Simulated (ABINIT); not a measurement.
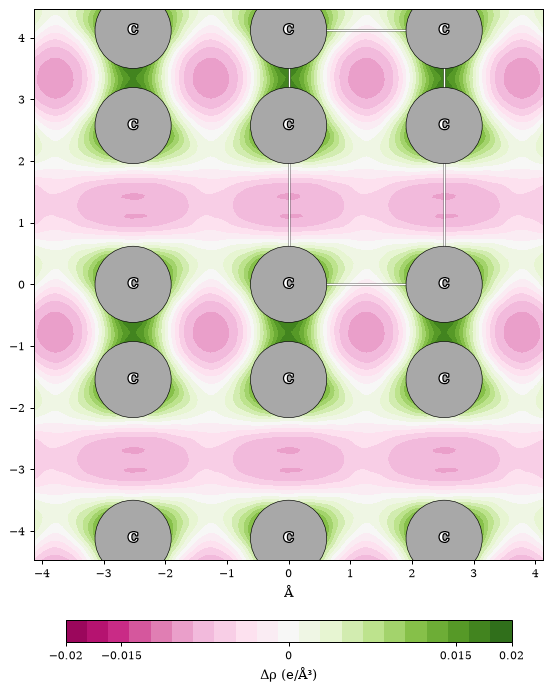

C. Difference of the valence pseudo-densities of two functionals at the same geometry, on the (100) plane of the calculation cell: one of OLYP and PBEsol less the other.

Both computed with ABINIT (plane waves, pseudopotentials), on the same k-point mesh. Grey discs cover the atomic cores.

Q: Which was subtracted from which, and what does the map show?

A: It is OLYP less PBEsol. Against PBEsol, OLYP gives more density around C (+0.004 e/Å³ on average at 0.8 Å from the nucleus) and a change of +0.016 e/Å³ at the midpoint of C–C.

Time and hardware: of two timed runs behind this (inputs of 4 atoms), the shorter needed 52 s of wall time and the longer 61 s, on one thread of Arm Neoverse V2. The hosts were shared with other jobs.
